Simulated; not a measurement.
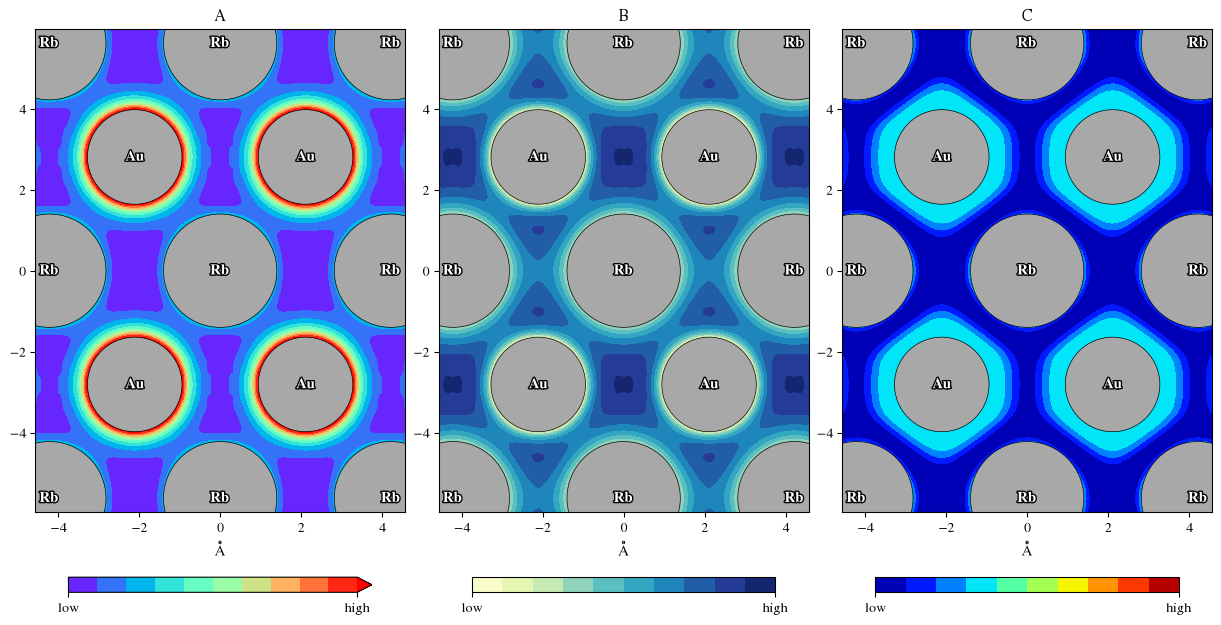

RbAu: 3 fields on the (110) plane of the conventional cell, with unlabelled colour scales. Grey discs cover the atomic cores.

Space group P4/mmm; changed on purpose from its base cell (strain -0.030 along x and y, +0.030 along z, atoms carried along).

Level of theory: DFT r2SCAN, scalar-relativistic, plane waves, PAW.

The panels show electron localisation function, electrostatic potential energy of an electron and valence pseudo-density in some order. Assign them.

Answer. Panel A: valence pseudo-density. Panel B: electrostatic potential energy of an electron (low next to the atoms, rising into the space between them). Panel C: electron localisation function. From the grid: Rb–Au (3.51 Å): the density is about 0.07 e/Å³ at the midpoint; the ELF is about 0.05 at the midpoint (no localised pair shows between them).

Run time: the r2SCAN single point behind this (2 atoms in its input) took 26 s of wall time on one thread of Arm Neoverse N1. The host was shared, and the program was a development build.
